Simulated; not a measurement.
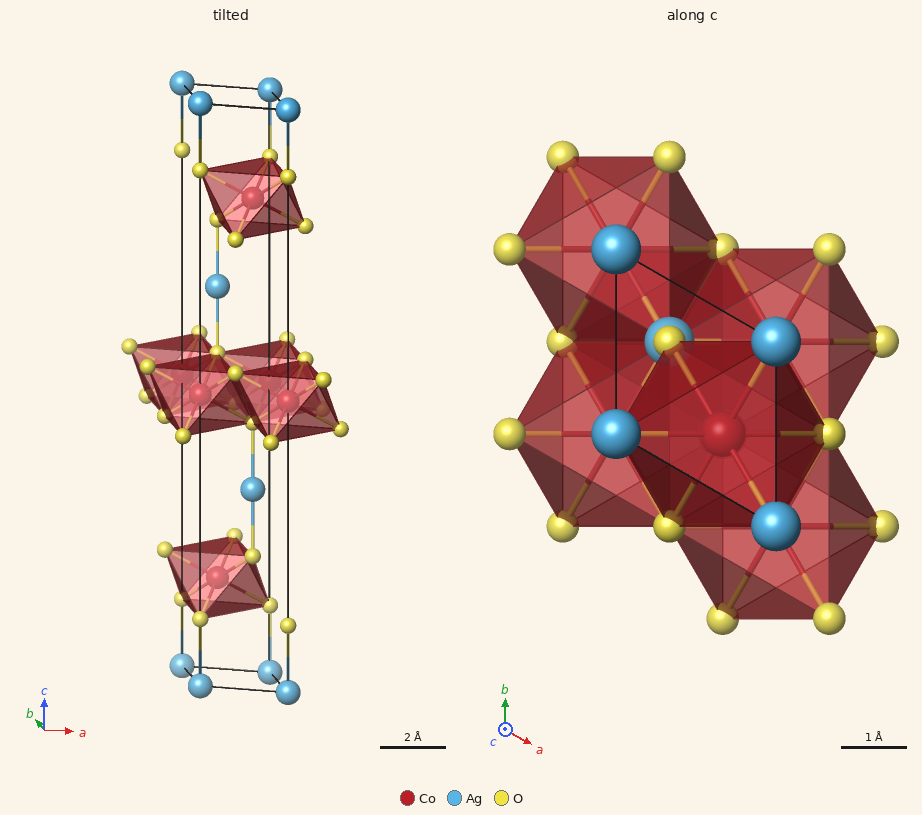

An orthographic polyhedral view of the structure, slightly off an axis and along the c axis. Atoms at the boundary of the conventional unit cell (the box) are drawn once for each face, edge or corner they touch. A few atoms beyond the faces are included.

CoAgO2, delafossite (3R) type, space group R-3m (No. 166), a = 2.860 Å, b = 2.860 Å, c = 18.423 Å, α = 90.00°, β = 90.00°, γ = 120.00°. The initial geometry was a structure listed in the Materials Project. Earlier steps of the study may have refined or changed the cell and positions. The program was used for an electronic-structure calculation on it.

This one geometry was computed with an electronic-structure code (DFT, plane waves, PAW) at four levels of theory: r2SCAN, PBE with spin-orbit coupling, LDA and PBE. It was relaxed beforehand with r2SCAN.

### Which level gives the highest pressure at this volume, and what does that say about its equilibrium volume?

Highest: PBE with spin-orbit coupling (5.9 GPa) and PBE (5.8 GPa), which points to the largest equilibrium volume. Lowest, with the smallest volume: LDA (-10.2 GPa). Levels within 0.5 GPa of each other can't be told apart.

### How does the band gap change with the level of theory?

LDA: a gap of 0.17 eV, indirect; PBE with spin-orbit coupling: a gap of 0.36 eV, indirect; PBE: a gap of 0.37 eV, indirect; r2SCAN: a gap of 1.07 eV, indirect.

### Collect the results in a table.

| level | cutoff (eV) | k-mesh of the run's cell | gap (eV) | pressure (GPa) |
| --- | --- | --- | --- | --- |
| r2SCAN | 500 | 10×10×10 | 1.07 | 0.0 |
| PBE with spin-orbit coupling | 420 | 10×10×10 | 0.36 | 5.9 |
| LDA | 420 | 10×10×10 | 0.17 | -10.2 |
| PBE | 420 | 10×10×10 | 0.37 | 5.8 |

Gaps are taken on the k-mesh, the band path or extra points of each run.

Time and hardware: 4 timed runs behind this (inputs of 4 atoms) needed 5.8 to 47 s of wall time each, on 2 threads of Arm Neoverse V2. Among them: PBE band structure, 5.8 s; LDA single point, 6.3 s; r2SCAN single point, 11 s. Launch command: `dft run input.yaml --threads 2 --pin off --max-ram 2211MiB --backend cpu --events-out ev --progress --plain --runs-dir out`. This isn't a like-for-like benchmark. The hosts were shared, so the times are rough. The program was a development build.
